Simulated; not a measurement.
## Geometry relaxation, with input and output: Ti3O4 (part 1 of 2)

System: Ti3O4 (7 atoms in the cell).
Method: DFT PBEsol, scalar-relativistic, plane waves, PAW, no spin polarisation.

The structure derives from a Materials Project entry. Figures and captions count atoms from 1; the log counts them from 0 in places.

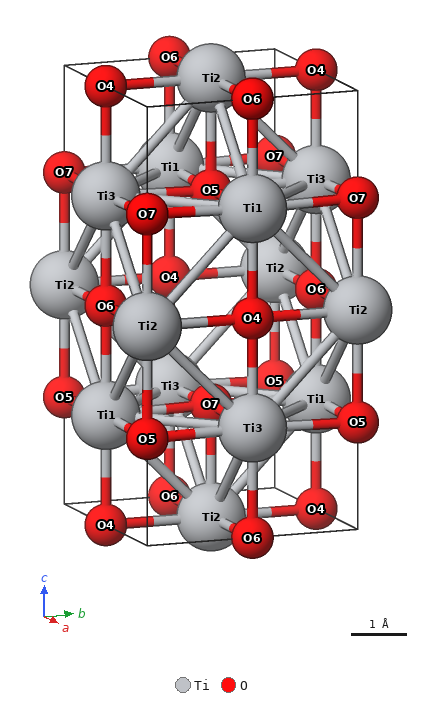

Fig. 1: The input geometry (ball-and-stick view of the cell 2 times as large as that of the calculation, set on its symmetry axes, seen slightly off an axis; atoms are numbered from 1 in the order of the input). An atom can appear more than once, as a periodic image. Near neighbours in the periodic cell (some may lie outside the picture): Ti has 6 O at 2.04 to 2.09 Å and 8 Ti at 2.91 to 2.92 Å; O has 4 Ti at 2.04 to 2.07 Å; O has 5 Ti at 2.07 to 2.09 Å.

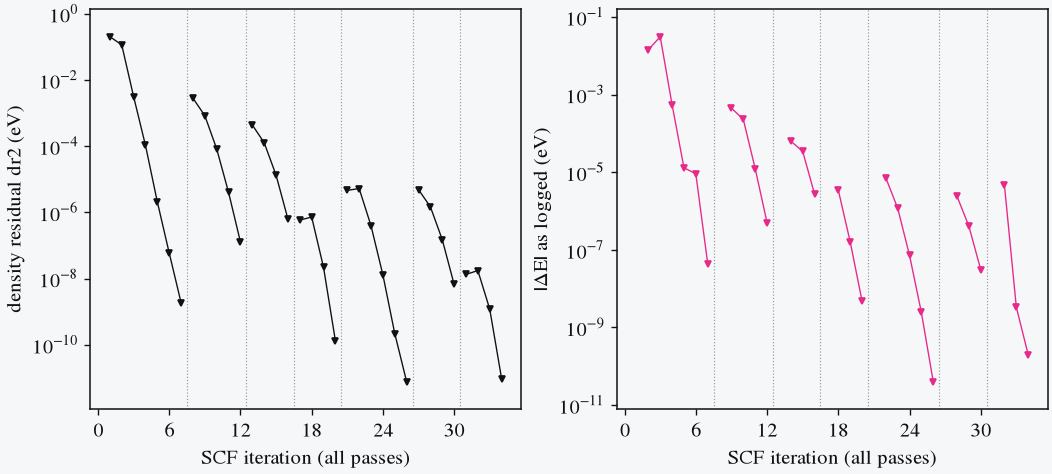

Fig. 2: Convergence of the self-consistent field: density residual dr2 and size of the energy change against the SCF iteration. The dotted lines part the SCF passes of the relaxation: geometry steps, rejected trials and re-solves on a re-selected basis. The 7 passes take 4 to 7 iterations each, 34 in all.

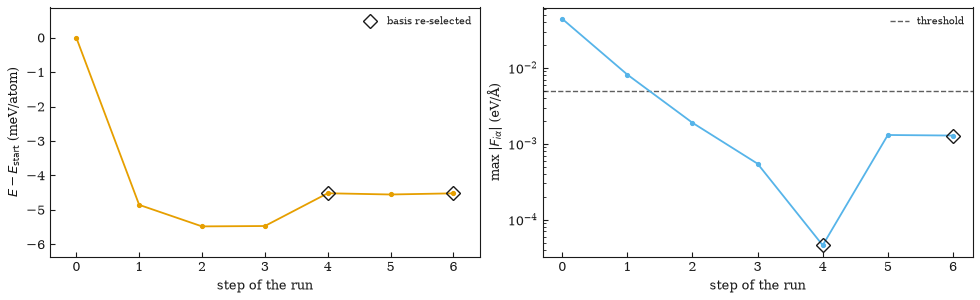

Fig. 3: Progress of the relaxation, step by step (the first geometry is step 0 here and step 1 in the log).

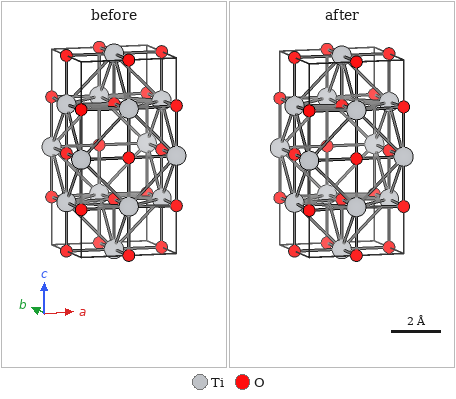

Fig. 4: Before (left) and after (right) the relaxation, at one scale (ball-and-stick view of the cell 2 times as large as that of the calculation, set on its symmetry axes, seen slightly off an axis). The largest moves relative to the cell, 0.012 Å, are those of O5 and O7. Ti stays in place. The drawn cell changes as follows: a = b 4.132 → 4.100 Å (−0.8 %), c 8.178 → 8.098 Å (−1.0 %); the volume changes by −2.5 %. Among the contacts that change: Ti1–Ti2 2.907 → 2.881 Å, Ti1–Ti3 2.922 → 2.899 Å, Ti1–O4 2.045 → 2.024 Å, Ti1–O5 2.066 → 2.051 Å. The space group stays I4/mmm (No. 139). Over 4 geometry steps the energy falls by 4.6 meV per atom. Largest force component: 0.044 eV/Å at the start, 0.0013 eV/Å at the end. Pressure: −5.73 GPa at the start and −0.01 GPa at the end. The energy change given includes the shifts at the re-selections in mid-walk, which come without any move. A last SCF at the same geometry on a re-selected plane-wave basis shifts the energy by +0.0 meV per atom. (Atoms are counted from 1 in the order of the input.)

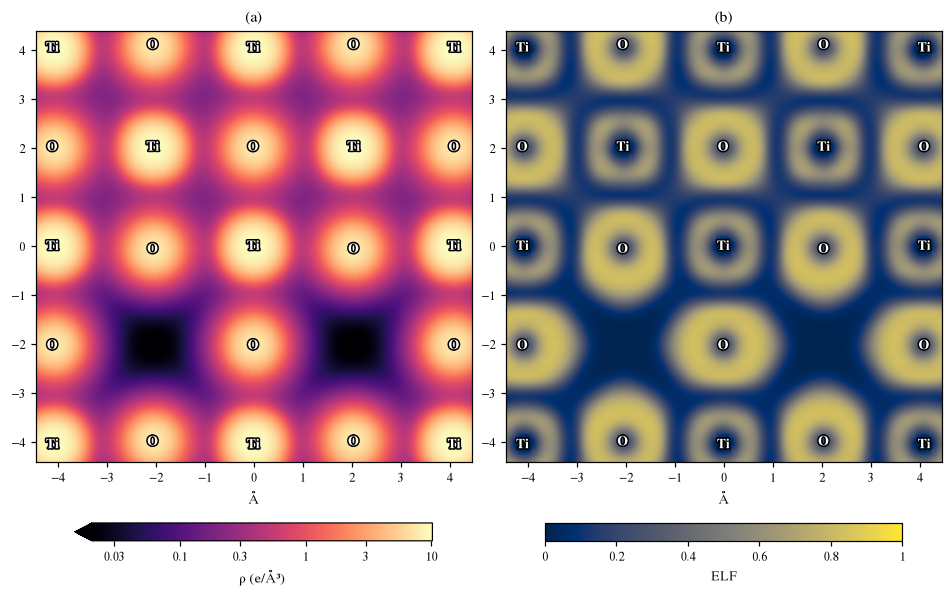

Fig. 5: (a) valence pseudo-density; (b) ELF on the (010) plane of the conventional cell. The section cuts through Ti and O sites. Ti–O (2.02 Å): the density is about 0.56 e/Å³ at the midpoint; the ELF is about 0.15 at the midpoint (a polar contact without a shared pair, in a metal). Ti–Ti (2.88 Å): the density is about 0.21 e/Å³ at the midpoint; the ELF is about 0.15 at the midpoint; no shared electron pair. Ti–O (2.08 Å): ρ is about 0.5 e/Å³ halfway; the ELF is about 0.15 at the midpoint; a polar contact without a shared pair, in a metal. Away from the nuclei the density in this plane falls to 0.02 e/Å³ at its lowest. The strong features right at Ti lie inside the PAW spheres (semicore, d or f shells) and say nothing about bonding. The fields are those of the smooth PAW valence density.

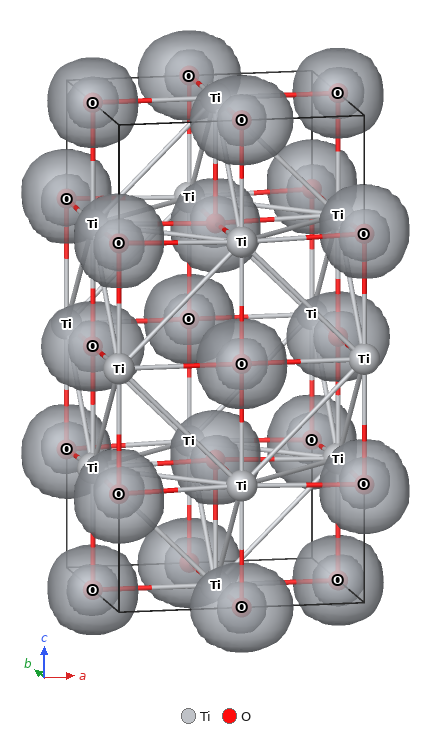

Fig. 6: Isosurface of the electron localisation function at 0.75 (grey), seen slightly off an axis. Only the valence region is drawn (cores and ρ < 0.01 e/Å³ removed). Sticks mark near contacts. The outline is the cell set on symmetry axes. Along the contacts the grid gives the following. Ti–O (2.02 Å): the ELF is about 0.15 at the midpoint (no shared pair; the contact is polar). Ti–Ti (2.88 Å): the ELF is about 0.15 at the midpoint (no shared electron pair).

The input and output of the run follow.

### Input file
```yaml
crystal:
  lattice:
    - [-2.06590889, 2.06590889, 4.08913398]
    - [2.06590889, -2.06590889, 4.08913398]
    - [2.06590889, 2.06590889, -4.08913398]
  atoms:
    - { symbol: Ti, position: [0.25, 0.75, 0.5] }
    - { symbol: Ti, position: [0.5, 0.5, 0.0] }
    - { symbol: Ti, position: [0.75, 0.25, 0.5] }
    - { symbol: O, position: [0.0, 0.5, 0.5] }
    - { symbol: O, position: [0.24411514, 0.24411514, 0.0] }
    - { symbol: O, position: [0.5, 0.0, 0.5] }
    - { symbol: O, position: [0.75588486, 0.75588486, 0.0] }
basis:
  ecutwfc: 420
kpoints:
  mp_grid: { grid: [12, 12, 12] }
hamiltonian:
  xc: pbesol
scf:
  occupations: { method: gaussian, width: 0.1 }
output:
  forces: true
  stress: true
  eigenvalues: true
  write_density: true
  write_potential: true
  elf: true
  volumetric_format: npy
relax:
  adjacent_minimum: "off"
  f_tol: 0.005
  max_steps: 80
  cell: { stress_tol: 0.05 }
```

Launch command:
```bash
dft run input.yaml --threads 2 --pin off --max-ram 6144MiB --backend cpu --events-out ev --progress --plain --runs-dir out
```

### Log
```
Engine: dft, x86_64-unknown-linux-gnu
Pseudopotentials: kind: paw
Pseudopotential: Ti, paw, valence charge 12, recommended cutoff 420 eV (normal), Ti.paw
Pseudopotential: O, paw, valence charge 6, recommended cutoff 420 eV (normal), O.paw
Functional definition: PBEsol
  exchange = pbesol_x
  correlation = pbesol_c
Crystal: 7 atoms, lattice volume = 69.809 Å³
Basis set: ecut = 420 eV, 1361 PW (Γ), exchange–correlation on 72×72×72 points (8 copies of the dense FFT grid, shifted against one another)
Bands: 37, of which v1, the nominal top of the filled ones, is band 30 counted from 1 (29 counted from 0)
Symmetry: 16 space group operations
Space group: I4/mmm (ITA 139), of the structure as read, at distance tolerance 4.1e-5 Å
k-points: 163 of 1728
Non-local potential: Ti, projectors of the file, l = 0: 3, l = 1: 2, l = 2: 3, l = 3: 1
Non-local potential: O, projectors of the file, l = 0: 2, l = 1: 2, l = 2: 1
PAW form: soft (Blöchl's): semilocal exchange-correlation on the pseudo side does not see the compensation charge
PAW frozen core: Ti, regenerated for the run's functional, and the local potential with it (the file was generated under x = pbe(κ = 0.804, μ = 0.2195149727645171), c = pbe(β = 0.06672455060314922))
PAW frozen core: O, regenerated for the run's functional, and the local potential with it (the file was generated under x = pbe(κ = 0.804, μ = 0.2195149727645171), c = pbe(β = 0.06672455060314922))
PAW one-centre angular grid: Ti, 590 points (default); XC on 64 Gauss nodes
PAW one-centre angular grid: O, 110 points (default); XC on 64 Gauss nodes
Initial density: superposition of atomic densities (neutral atoms: chi_scale 0, normalization atom), corrected by the library's trained network
Initial wavefunctions: pseudopotential atomic-orbital guess
Functional: x = pbesol(κ = 0.804, μ = 0.12345679012345678), c = pbesol(β = 0.046)
SCF iter   1: F=—  HF=-9675.257376 eV  |F-HF|=—  |Δ(HF+E_count)|=         —  Δρ=1.83e-2  dr2=2.03e-1  ethr=1.77e-3  ⟨swp⟩=4.9  Hψ=23219  notcnv=0  defer=2
preconditioner: auto → LDOS  [metal: Δε(μ)=0.008 eV  Ē_g=9.987 eV  σ=0.100 eV  W_gap=0.05  n_scr=22 (ndim 8)  ℏωp=26.7 eV  f_vac=0.024  D(μ)=2.68/eV (n_scr^D=14)  β→1.0]
SCF iter   2: F=—  HF=-9675.243219 eV  |F-HF|=—  |Δ(HF+E_count)|=   1.42e-2  Δρ=1.58e-2  dr2=1.15e-1  ethr=3.38e-4  ⟨swp⟩=2.1  Hψ=11548  notcnv=0  defer=220
SCF iter   3: F=—  HF=-9675.212176 eV  |F-HF|=—  |Δ(HF+E_count)|=   3.10e-2  Δρ=2.38e-3  dr2=3.15e-3  ethr=1.92e-4  ⟨swp⟩=2.0  Hψ=9428  notcnv=0  defer=220
SCF iter   4: F=—  HF=-9675.211628 eV  |F-HF|=—  |Δ(HF+E_count)|=   5.48e-4  Δρ=4.32e-4  dr2=1.06e-4  ethr=5.24e-6  ⟨swp⟩=2.0  Hψ=8275  notcnv=0  defer=220
SCF iter   5: F=—  HF=-9675.211615 eV  |F-HF|=—  |Δ(HF+E_count)|=   1.30e-5  Δρ=7.53e-5  dr2=2.07e-6  ethr=1.77e-7  ⟨swp⟩=2.0  Hψ=8208  notcnv=0  defer=220
SCF iter   6: F=—  HF=-9675.211624 eV  |F-HF|=—  |Δ(HF+E_count)|=   9.09e-6  Δρ=1.29e-5  dr2=5.95e-8  ethr=1.67e-10  ⟨swp⟩=12.3  Hψ=45312  notcnv=0
SCF iter   7: F=-9675.211624 eV  HF=-9675.211624 eV  |F-HF|=1.02e-9  |Δ(HF+E_count)|=   4.42e-8  Δρ=1.98e-6  dr2=1.87e-9  ethr=9.92e-11  ⟨swp⟩=6.1  Hψ=34673  notcnv=0
SCF 1 converged in 7 iterations: F = -9675.211624 eV  dr2 = 1.87e-9
  greatest PAW one-centre occupation: 0.999 electrons in one spin orbital (limit 2), on the Ti atom at site 2 (counted from 0), in its partial waves of l = 0
relax step   1: F+E_penalty+E_count = -9675.21162446 eV  Δ(F+E_penalty+E_count) = +0.000e0 eV  max|allowed force component| = 4.428e-2 eV/Å  Δτ_max = 0.0000 Å  P = -5.734 GPa  Ω = 69.809 Å³  (7 SCF iters, dr2 threshold 1.00e-7 eV, accepted)
Crystal: 7 atoms, lattice volume = 68.567 Å³
Basis set: ecut = 420 eV, 1329 PW (Γ), exchange–correlation on 72×72×72 points (8 copies of the dense FFT grid, shifted against one another)
Initial density: handed on by an earlier stage of this run
Initial wavefunctions: those handed on with the density
iter 1 solved again at ethr=4.28e-6 eV; its pass at ethr=3.10e-3 eV (dr2=2.57e-3 eV) is discarded
SCF iter   1: F=—  HF=-9675.246286 eV  |F-HF|=—  |Δ(HF+E_count)|=         —  Δρ=1.85e-3  dr2=2.82e-3  ethr=4.28e-6  ⟨swp⟩=2.0  Hψ=34735  notcnv=0
preconditioner: auto → LDOS  [metal: Δε(μ)=0.008 eV  Ē_g=10.160 eV  σ=0.100 eV  W_gap=0.05  n_scr=22 (ndim 8)  ℏωp=26.9 eV  f_vac=0.019  D(μ)=2.59/eV (n_scr^D=14)  β→1.0]
SCF iter   2: F=—  HF=-9675.245840 eV  |F-HF|=—  |Δ(HF+E_count)|=   4.47e-4  Δρ=1.38e-3  dr2=8.34e-4  ethr=4.28e-6  ⟨swp⟩=2.0  Hψ=8992  notcnv=0
SCF iter   3: F=—  HF=-9675.245610 eV  |F-HF|=—  |Δ(HF+E_count)|=   2.30e-4  Δρ=3.95e-4  dr2=8.30e-5  ethr=1.39e-6  ⟨swp⟩=2.0  Hψ=8962  notcnv=0
SCF iter   4: F=—  HF=-9675.245598 eV  |F-HF|=—  |Δ(HF+E_count)|=   1.24e-5  Δρ=8.04e-5  dr2=4.02e-6  ethr=1.38e-7  ⟨swp⟩=2.0  Hψ=8393  notcnv=0
SCF iter   5: F=-9675.245597 eV  HF=-9675.245597 eV  |F-HF|=3.72e-8  |Δ(HF+E_count)|=   5.01e-7  Δρ=1.48e-5  dr2=1.28e-7  ethr=1.17e-9  ⟨swp⟩=12.1  Hψ=45681  notcnv=0
SCF 2 converged in 5 iterations: F = -9675.245597 eV  dr2 = 1.28e-7
relax step   2: F+E_penalty+E_count = -9675.24559697 eV  Δ(F+E_penalty+E_count) = -3.397e-2 eV  max|allowed force component| = 8.155e-3 eV/Å  Δτ_max = 0.0080 Å  P = -1.595 GPa  Ω = 68.567 Å³  energy of the carried Pulay correction = +5.542e-3 eV  (5 SCF iters, dr2 threshold 7.00e-7 eV, accepted)
Crystal: 7 atoms, lattice volume = 68.096 Å³
iter 1 solved again at ethr=9.31e-7 eV; its pass at ethr=3.10e-3 eV (dr2=5.59e-4 eV) is discarded
SCF iter   1: F=—  HF=-9675.250076 eV  |F-HF|=—  |Δ(HF+E_count)|=         —  Δρ=7.34e-4  dr2=4.38e-4  ethr=9.31e-7  ⟨swp⟩=2.0  Hψ=31637  notcnv=0
preconditioner: auto → LDOS  [metal: Δε(μ)=0.008 eV  Ē_g=10.203 eV  σ=0.100 eV  W_gap=0.04  n_scr=22 (ndim 8)  ℏωp=27.0 eV  f_vac=0.019  D(μ)=2.57/eV (n_scr^D=14)  β→1.0]
SCF iter   2: F=—  HF=-9675.250013 eV  |F-HF|=—  |Δ(HF+E_count)|=   6.28e-5  Δρ=5.40e-4  dr2=1.27e-4  ethr=7.30e-7  ⟨swp⟩=2.0  Hψ=8992  notcnv=0
SCF iter   3: F=—  HF=-9675.249978 eV  |F-HF|=—  |Δ(HF+E_count)|=   3.47e-5  Δρ=1.59e-4  dr2=1.34e-5  ethr=2.11e-7  ⟨swp⟩=2.0  Hψ=8967  notcnv=0
SCF iter   4: F=-9675.249975 eV  HF=-9675.249975 eV  |F-HF|=4.66e-7  |Δ(HF+E_count)|=   2.74e-6  Δρ=3.19e-5  dr2=6.30e-7  ethr=1.17e-9  ⟨swp⟩=9.2  Hψ=44028  notcnv=0
SCF 3 converged in 4 iterations: F = -9675.249975 eV  dr2 = 6.30e-7
relax step   3: F+E_penalty+E_count = -9675.24997485 eV  Δ(F+E_penalty+E_count) = -4.378e-3 eV  max|allowed force component| = 1.891e-3 eV/Å  Δτ_max = 0.0034 Å  P = +0.064 GPa  Ω = 68.096 Å³  energy of the carried Pulay correction = +7.668e-3 eV  (4 SCF iters, dr2 threshold 7.00e-7 eV, accepted)
Crystal: 7 atoms, lattice volume = 68.113 Å³
iter 1 solved again at ethr=9.91e-10 eV; its pass at ethr=3.10e-3 eV (dr2=5.95e-7 eV) is discarded
SCF iter   1: F=—  HF=-9675.249897 eV  |F-HF|=—  |Δ(HF+E_count)|=         —  Δρ=3.62e-5  dr2=5.85e-7  ethr=9.91e-10  ⟨swp⟩=2.0  Hψ=30841  notcnv=0
preconditioner: auto → LDOS  [metal: Δε(μ)=0.008 eV  Ē_g=10.203 eV  σ=0.100 eV  W_gap=0.04  n_scr=22 (ndim 8)  ℏωp=27.0 eV  f_vac=0.020  D(μ)=2.57/eV (n_scr^D=14)  β→1.0]
SCF iter   2: F=—  HF=-9675.249901 eV  |F-HF|=—  |Δ(HF+E_count)|=   3.47e-6  Δρ=3.76e-5  dr2=7.24e-7  ethr=9.75e-10  ⟨swp⟩=2.6  Hψ=10325  notcnv=0
SCF iter   3: F=—  HF=-9675.249901 eV  |F-HF|=—  |Δ(HF+E_count)|=   1.63e-7  Δρ=6.25e-6  dr2=2.18e-8  ethr=9.75e-10  ⟨swp⟩=2.0  Hψ=8482  notcnv=0
SCF iter   4: F=-9675.249901 eV  HF=-9675.249901 eV  |F-HF|=7.28e-11  |Δ(HF+E_count)|=   4.83e-9  Δρ=6.10e-7  dr2=1.32e-10  ethr=3.31e-11  ⟨swp⟩=8.0  Hψ=33285  notcnv=0
SCF 4 converged in 4 iterations: F = -9675.249901 eV  dr2 = 1.32e-10
relax step   4: F+E_penalty+E_count = -9675.24990056 eV  Δ(F+E_penalty+E_count) = +7.429e-5 eV  max|allowed force component| = 5.463e-4 eV/Å  Δτ_max = 0.0001 Å  P = -0.000 GPa  Ω = 68.113 Å³  energy of the carried Pulay correction = +7.590e-3 eV  (4 SCF iters, dr2 threshold 1.99e-8 eV, accepted)
Initial wavefunctions: pseudopotential atomic-orbital guess (no wavefunctions were taken with the density)
iter 1 solved again at ethr=2.51e-8 eV; its pass at ethr=3.10e-3 eV (dr2=1.51e-5 eV) is discarded
```

A run of the PBEsol cell relaxation behind this (7 atoms in its input) took 78 s of wall time on 2 threads of Intel Xeon Platinum 8488C (Sapphire Rapids), with a peak memory of 0.67 GiB. The host was shared, so the time is rough. The program was a development build.
